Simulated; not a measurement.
## Run report: In2O3, band-structure calculation (part 2 of 2)

Continued. System: In2O3 (Ia-3, 40 atoms in the cell). Method: DFT r2SCAN, scalar-relativistic, plane waves, PAW, PAW set soft_1, no spin polarisation; cutoff 500 eV, 4×4×4 k-mesh, Gaussian smearing of 0.02 eV. The structure derives from an entry of the Crystallography Open Database.

Output, continued:
```
  k-point 1: bands = ["-10.6171", "-10.2459", "-10.1804", "-10.1428", "-10.1162", "-10.0749", "-10.0248", "-9.9990", "-9.9786", "-9.9719", ... 66 levels left out ..., "-4.6041", "-4.5953", "-4.5930", "-4.5920", "-4.5860", "-4.5820", "-4.5771", "-4.5724", "-4.5718", "-4.5514", "-4.5477", "-4.5308", "-4.5179", "-4.4869", "-4.4509", "-4.4009", "-4.3766", "-4.3682", "-4.3301", "-4.2141", "-4.0447", "-3.9826", "-3.9612", "-3.9409", "-3.9238", "-3.6783", "-3.6732", "-3.6582", "2.6960",
      "2.7791", "2.8147", "2.9675", "3.0922", "3.1659", "3.1921", "3.2861", "3.2900", "3.4003", "3.6514", "3.6925", "3.9070", "3.9475", "4.1353", "4.1817", "4.2150", "4.2496", "4.5864", "4.6089", "4.6934", "4.7966", "4.8158", "4.8900", "4.9169", "4.9759", "5.0798", "5.1969", "5.2248", "5.3894", "5.5142", "5.5566", "5.6039", "5.6485", "5.7980", "5.8475", "5.9598", "5.9746", "6.0876", "6.1879", "6.1964",
      "6.2635", "6.3099", "6.3144", "6.3746", "6.4241", "6.4756", "6.5156", "6.6320", "6.7201", "6.7829", "6.8013", "6.8375", "6.8435", "6.9018", "6.9673", "7.0640", "7.1629", "7.2244", "7.2999", "7.3299", "7.3629", "7.3849", "7.4532", "7.4539", "7.4717", "7.5011", "7.5533", "7.6196", "7.6920", "7.7039", "7.7307", "9.9049", "12.5350", "13.1715", "13.1992", "13.2492", "13.2789", "13.7153", "13.8321", "14.0088",
      "14.1038", "14.1277", "14.2349", "14.3349", "14.4603", "14.4651", "14.7434", "15.0141", "15.0537", "15.1075", "15.2392", "15.5175", "15.5517", "15.6858", "16.0601", "16.4379", "16.5899", "16.8740", "16.8772", "17.1564", "17.4340", "17.6262", "17.8234", "17.8906", "17.9429", "18.2375", "18.2893", "18.6053", "18.7006", "18.8312", "18.9865", "19.0456", "19.1467", "19.2246", "19.2540", "19.3577", "19.5019", "19.5155", "19.6850", "19.7220",
      "19.8295", "19.9101", "19.9547", "20.0521", "20.1151", "20.4656", "20.6277", "20.7591", "20.7805", "20.8022", "20.9428", "21.0872", "21.1070", "21.2654", "21.2959", "21.4352", "21.4754", "21.5684", "21.5806", "21.7008", "21.7256", "21.7805", "22.4299", "22.4394", "22.5710", "22.8764", "23.0468", "23.0498", "23.1093", "23.2917", "23.4159", "23.5648", "23.6781", "23.7206", "24.0952", "24.1300", "24.3052", "24.5951", "24.7198", "24.7810",
      "24.9096", "25.1227", "25.1464", "25.2708", "25.3925", "25.5518", "25.7903", "25.8964", "26.1416", "26.1539", "26.6318"]
  k-point 2: bands = ["-10.4513", "-10.4513", "-10.1966", "-10.1966", "-10.1191", "-10.1191", "-9.9806", "-9.9806", "-9.9423", "-9.9423", ... 66 levels left out ..., "-4.6074", "-4.6074", "-4.6012", "-4.6012", "-4.5934", "-4.5934", "-4.5820", "-4.5820", "-4.5727", "-4.5727", "-4.5209", "-4.5209", "-4.5049", "-4.5049", "-4.4230", "-4.4230", "-4.3543", "-4.3543", "-4.1824", "-4.1824", "-3.9853", "-3.9853", "-3.9616", "-3.9616", "-3.8075", "-3.8075", "-3.7506", "-3.7506", "2.7560",
      "2.7560", "2.9931", "2.9931", "3.0578", "3.0578", "3.1024", "3.1024", "3.1916", "3.1916", "3.7048", "3.7048", "3.9733", "3.9733", "4.1747", "4.1747", "4.4161", "4.4161", "4.6580", "4.6580", "4.8245", "4.8245", "4.8831", "4.8831", "4.9315", "4.9315", "5.1942", "5.1942", "5.3316", "5.3316", "5.4696", "5.4696", "5.7068", "5.7068", "5.7573", "5.7573", "5.8113", "5.8113", "5.9980", "5.9980", "6.1180",
      "6.1180", "6.2878", "6.2878", "6.4406", "6.4406", "6.6125", "6.6125", "6.7019", "6.7019", "6.8046", "6.8046", "6.8642", "6.8642", "6.9316", "6.9316", "7.1267", "7.1267", "7.2578", "7.2578", "7.3195", "7.3195", "7.4013", "7.4013", "7.4657", "7.4657", "7.5275", "7.5275", "7.5977", "7.5977", "7.7101", "7.7101", "11.2107", "11.2107", "12.9892", "12.9892", "13.0924", "13.0924", "13.9743", "13.9743", "14.0559",
      "14.0559", "14.2695", "14.2695", "14.4179", "14.4179", "14.7646", "14.7646", "15.0697", "15.0697", "15.4217", "15.4217", "15.6396", "15.6396", "15.8101", "15.8101", "16.1980", "16.1980", "16.8361", "16.8361", "17.3528", "17.3528", "17.6607", "17.6607", "17.9789", "17.9789", "18.3705", "18.3705", "18.5017", "18.5017", "18.7320", "18.7320", "18.9848", "18.9848", "19.1755", "19.1755", "19.3236", "19.3236", "19.6207", "19.6207", "19.7430",
      "19.7430", "19.9823", "19.9823", "20.0713", "20.0713", "20.6194", "20.6194", "20.7777", "20.7777", "20.8937", "20.8937", "21.1355", "21.1355", "21.3199", "21.3199", "21.5030", "21.5030", "21.6636", "21.6636", "21.8701", "21.8701", "22.3219", "22.3219", "22.4359", "22.4359", "22.7548", "22.7548", "22.9606", "22.9606", "23.5358", "23.5358", "23.7910", "23.7910", "23.8921", "23.8921", "24.0596", "24.0596", "24.5065", "24.5065", "24.7669",
      "24.7669", "25.2295", "25.2295", "25.5834", "25.5834", "25.9424", "25.9424", "26.1663", "26.1663", "26.3529", "26.3529"]
  k-point 7: bands = ["-10.2932", "-10.2932", "-10.2932", "-10.2025", "-10.2025", "-10.2025", "-10.0657", "-10.0657", "-10.0657", "-10.0454", ... 66 levels left out ..., "-4.6163", "-4.6163", "-4.6046", "-4.6027", "-4.6027", "-4.5951", "-4.5951", "-4.5951", "-4.5865", "-4.5865", "-4.5865", "-4.5618", "-4.5618", "-4.5618", "-4.2175", "-4.2175", "-4.1290", "-4.1290", "-4.0563", "-4.0563", "-4.0563", "-4.0138", "-4.0138", "-4.0138", "-4.0062", "-3.8772", "-3.8772", "-3.8772", "2.5991",
      "2.5991", "2.5991", "2.8657", "2.8657", "2.8657", "3.4730", "3.4730", "3.4730", "3.5076", "4.0306", "4.1878", "4.1878", "4.1878", "4.2684", "4.2684", "4.2684", "4.2813", "4.2813", "4.2813", "4.5257", "4.5257", "4.5257", "4.7882", "4.9812", "4.9812", "4.9812", "5.1345", "5.2931", "5.2931", "5.5487", "5.5487", "5.6990", "5.6990", "5.6990", "5.9940", "5.9940", "5.9940", "6.0950", "6.0950", "6.1556",
      "6.1556", "6.1556", "6.4031", "6.4031", "6.4031", "6.5013", "6.5013", "6.5013", "6.5699", "6.5699", "6.9571", "6.9571", "6.9571", "7.0735", "7.0735", "7.1509", "7.2988", "7.2988", "7.2988", "7.4892", "7.4892", "7.4892", "7.4980", "7.4980", "7.4980", "7.4988", "7.4988", "7.5178", "7.5178", "7.5178", "7.5931", "12.1335", "12.1335", "12.1335", "12.1863", "12.1863", "12.1863", "13.7098", "13.7098", "13.7098",
      "13.9522", "14.7307", "14.7828", "14.7828", "14.7828", "15.1573", "15.1573", "15.1573", "15.2113", "15.2113", "15.2113", "16.2024", "16.2207", "16.3960", "16.3960", "16.3960", "16.5876", "16.5876", "16.5876", "17.3402", "17.3402", "17.3402", "17.6968", "17.6968", "17.6968", "17.9013", "17.9013", "17.9467", "17.9467", "17.9584", "17.9584", "17.9584", "18.2671", "18.2671", "18.2671", "19.8396", "19.8396", "20.0287", "20.0287", "20.2553",
      "20.2553", "20.2553", "20.5218", "20.7701", "20.7701", "20.7701", "20.7824", "20.7824", "20.7824", "20.8605", "20.8605", "20.8605", "21.1358", "21.1526", "21.1526", "22.2046", "22.2046", "22.2046", "22.4762", "22.4762", "22.4762", "22.5015", "22.5015", "22.5015", "22.9984", "22.9984", "22.9984", "23.2177", "23.2389", "23.2389", "23.2389", "23.6140", "23.6140", "24.0947", "24.0947", "24.0947", "24.1028", "24.1028", "24.1028", "24.3455",
      "24.6652", "24.6652", "24.6652", "24.9582", "24.9582", "24.9582", "25.4873", "25.6892", "25.6892", "25.6892", "26.2167"]
--- Löwdin populations: 40 sites ---
  site symbol       q [e]
     0     In     11.7585
     1     In     11.7585
     2     In     11.7585
     3     In     11.7585
     4     In     11.7585
     5     In     11.7585
     6     In     11.7585
     7     In     11.7585
     8     In     11.7585
     9     In     11.7585
    10     In     11.7585
    11     In     11.7585
    12     In     11.7564
    13     In     11.7564
    14     In     11.7564
    15     In     11.7564
    16      O      6.7775
    17      O      6.7775
    18      O      6.7775
    19      O      6.7775
    20      O      6.7775
    21      O      6.7775
    22      O      6.7775
    23      O      6.7775
    24      O      6.7775
    25      O      6.7775
    26      O      6.7775
    27      O      6.7775
    28      O      6.7775
    29      O      6.7775
    30      O      6.7775
    31      O      6.7775
    32      O      6.7775
    33      O      6.7775
    34      O      6.7775
    35      O      6.7775
    36      O      6.7775
    37      O      6.7775
    38      O      6.7775
    39      O      6.7775
  spilling = 0.003446 (of n_electrons = 352.000000)
```

File populations.tsv:
```
# site	symbol	l	j	q
# orbitals = lowdin
# n_electrons = 352.000000
# spilling = 0.003446
0	In	0_5S	-	0.679202
0	In	1_5P	-	1.090001
0	In	2_4D	-	9.989262
1	In	0_5S	-	0.679202
1	In	1_5P	-	1.090001
1	In	2_4D	-	9.989262
2	In	0_5S	-	0.679202
2	In	1_5P	-	1.090001
2	In	2_4D	-	9.989262
3	In	0_5S	-	0.679202
3	In	1_5P	-	1.090001
3	In	2_4D	-	9.989262
4	In	0_5S	-	0.679202
4	In	1_5P	-	1.090001
4	In	2_4D	-	9.989262
5	In	0_5S	-	0.679202
5	In	1_5P	-	1.090001
5	In	2_4D	-	9.989262
6	In	0_5S	-	0.679202
6	In	1_5P	-	1.090001
6	In	2_4D	-	9.989262
7	In	0_5S	-	0.679202
7	In	1_5P	-	1.090001
7	In	2_4D	-	9.989262
8	In	0_5S	-	0.679202
8	In	1_5P	-	1.090001
8	In	2_4D	-	9.989262
9	In	0_5S	-	0.679202
9	In	1_5P	-	1.090001
9	In	2_4D	-	9.989262
10	In	0_5S	-	0.679202
10	In	1_5P	-	1.090001
10	In	2_4D	-	9.989262
11	In	0_5S	-	0.679202
11	In	1_5P	-	1.090001
11	In	2_4D	-	9.989262
12	In	0_5S	-	0.675268
12	In	1_5P	-	1.091031
12	In	2_4D	-	9.990100
13	In	0_5S	-	0.675268
13	In	1_5P	-	1.091031
13	In	2_4D	-	9.990100
14	In	0_5S	-	0.675268
14	In	1_5P	-	1.091031
14	In	2_4D	-	9.990100
15	In	0_5S	-	0.675268
15	In	1_5P	-	1.091031
15	In	2_4D	-	9.990100
16	O	0_2S	-	1.738092
16	O	1_2P	-	5.039406
17	O	0_2S	-	1.738092
17	O	1_2P	-	5.039406
18	O	0_2S	-	1.738092
18	O	1_2P	-	5.039406
19	O	0_2S	-	1.738092
19	O	1_2P	-	5.039406
20	O	0_2S	-	1.738092
20	O	1_2P	-	5.039406
21	O	0_2S	-	1.738092
21	O	1_2P	-	5.039406
22	O	0_2S	-	1.738092
22	O	1_2P	-	5.039406
23	O	0_2S	-	1.738092
23	O	1_2P	-	5.039406
24	O	0_2S	-	1.738092
24	O	1_2P	-	5.039406
25	O	0_2S	-	1.738092
25	O	1_2P	-	5.039406
26	O	0_2S	-	1.738092
26	O	1_2P	-	5.039406
27	O	0_2S	-	1.738092
27	O	1_2P	-	5.039406
28	O	0_2S	-	1.738092
28	O	1_2P	-	5.039406
29	O	0_2S	-	1.738092
29	O	1_2P	-	5.039406
30	O	0_2S	-	1.738092
30	O	1_2P	-	5.039406
31	O	0_2S	-	1.738092
31	O	1_2P	-	5.039406
32	O	0_2S	-	1.738092
32	O	1_2P	-	5.039406
33	O	0_2S	-	1.738092
33	O	1_2P	-	5.039406
34	O	0_2S	-	1.738092
34	O	1_2P	-	5.039406
35	O	0_2S	-	1.738092
35	O	1_2P	-	5.039406
36	O	0_2S	-	1.738092
36	O	1_2P	-	5.039406
37	O	0_2S	-	1.738092
37	O	1_2P	-	5.039406
38	O	0_2S	-	1.738092
38	O	1_2P	-	5.039406
39	O	0_2S	-	1.738092
39	O	1_2P	-	5.039406
```

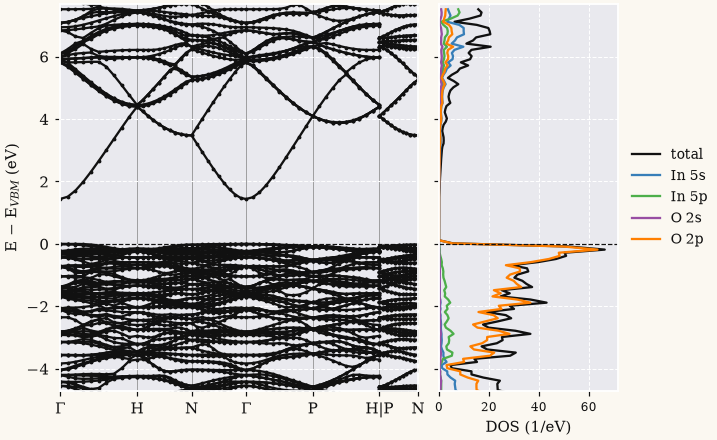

Band structure along Γ–H–N–Γ–P–H|P–N and density of states (projected on Löwdin-orthogonalised atomic shells), with energies from the valence-band top. There is a gap of 1.44 eV on this path, direct, at Γ.

Results in brief:

- outcome: converged
- space group (tolerance 0.01 Å): Ia-3 (206)
- electrons treated: 352
- free energy: −103447.2234 eV
- Fermi energy: 8.453 eV
- gap on the k-point mesh: 1.44 eV
- gap on the band path: 1.44 eV
- pressure: −6.00 GPa
- largest force (length of the vector): 0.058 eV/Å
- hardware: 8 threads of Intel Xeon Gold (Sapphire Rapids), 64 GiB of memory available, shared host
- wall time: 77 s (CPU time 9.8 min)
- peak memory: 11 GiB

The cell is under a tension of 6.0 GPa at this level, so it is not at its volume of zero pressure.
